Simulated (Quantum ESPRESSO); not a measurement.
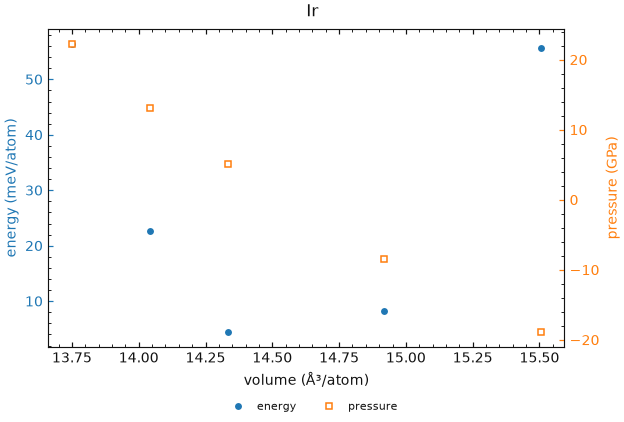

Plotted: energy and pressure against volume for Ir, space group P6_3/mmc (No. 194).

Cell as given: a = 2.751 Å, b = 2.751 Å, c = 4.462 Å, α = 90.00°, β = 90.00°, γ = 120.00°; 2 atoms.

Computed with Quantum ESPRESSO 7.5: plane-wave DFT, no spin polarisation; energies at scaled volumes of the given cell, shape and fractions fixed, counted from the fit's minimum, third-order Birch-Murnaghan fit. Level: PBE.

k mesh 11×11×6; occupations Fermi–Dirac; smearing width 0.05 eV; potentials SSSP 1.3 efficiency PBE; wave cutoff 748.3 eV; density cutoff 5987 eV.

The points at volume 14.63 Å³/atom and 15.21 Å³/atom are left out of the plot. What values does the calculation give there?

```json
{"volume (Å³/atom)": "14.63", "energy (meV/atom)": "0.19", "pressure (GPa)": "-2.11"}
{"volume (Å³/atom)": "15.21", "energy (meV/atom)": "27.19", "pressure (GPa)": "-14.01"}
```

Note: the atomic fractions, and in a volume scan the shape, are frozen while scaling, which makes layered, chain and framework solids too stiff.

Run time: the PBE equation of state behind this (2 atoms in its input) needed 5 min of wall time on one thread of Arm Neoverse N1. Command: `OMP_NUM_THREADS=1 pw.x -in pw.in > pw.out`. The host was shared with other jobs, which can slow a run.
